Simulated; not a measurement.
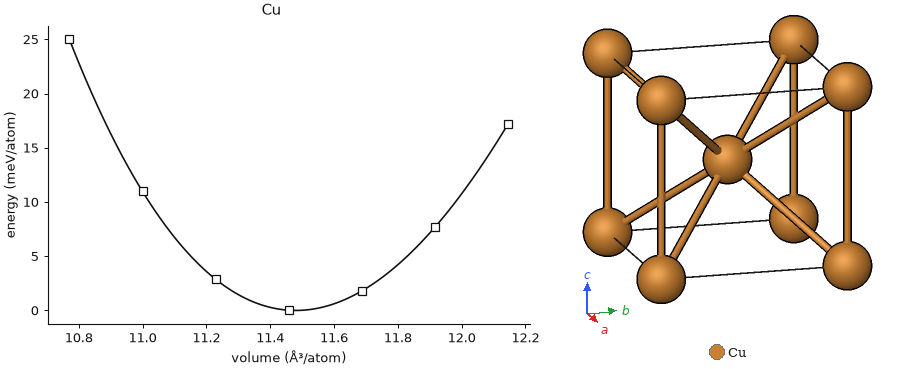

The picture above shows the energy against volume for Cu, space group I4/mmm (No. 139). The conventional cell is drawn beside the plot.

Starting cell:
```xyz
1
Lattice="-1.4428 1.4428 1.3761 1.4428 -1.4428 1.3761 1.4428 1.4428 -1.3761" Properties=species:S:1:pos:R:3 pbc="T T T"
Cu    0.0000    0.0000    0.0000
```

How it was computed, with an electronic-structure code: plane-wave DFT, no spin polarisation; energies at scaled volumes of the given cell, shape and fractions fixed, counted from the fit's minimum, third-order Birch-Murnaghan fit. Level: r2SCAN.

k mesh 13×13×13; occupations Fermi–Dirac; smearing width 0.05 eV; potentials built-in PAW; wave cutoff 500 eV; density cutoff 2000 eV.

This calculation gives: equilibrium volume 11.48 Å³/atom and bulk modulus 160 GPa.

Now the level changes from r2SCAN to LDA. The second calculation uses wave cutoff 420.0 eV. How do these quantities change?

The equilibrium volume falls from 11.48 to 10.93 Å³/atom (−4.8 %) and the bulk modulus rises from 160 to 186 GPa (+16 %).

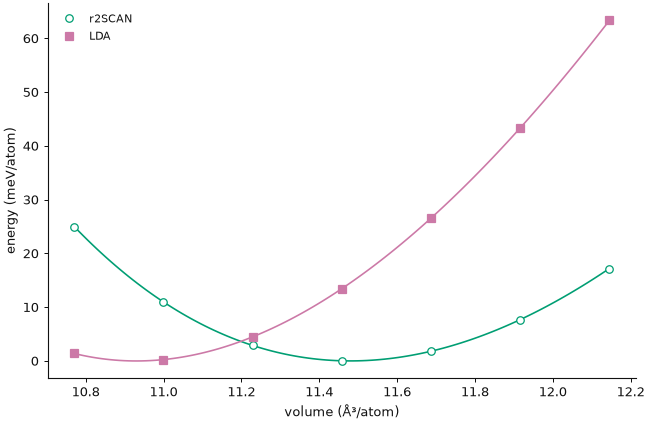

The two results together.

For both, limits of the calculation: the atomic fractions, and in a volume scan the shape, are frozen while scaling, which makes layered, chain and framework solids too stiff.

V0 and the bulk modulus come from third-order Birch–Murnaghan fits.

Wall time of the runs: LDA single point (7 runs), 1.8 to 2.7 s each; r2SCAN single point (7 runs), 3.3 to 5 s each; LDA equation of state, 15 s; r2SCAN equation of state, 28 s. They ran on 2 threads of AMD EPYC 7R43 (Zen 3). Each time covers all that its run computed. The hosts were shared with other jobs. The program was a development build.
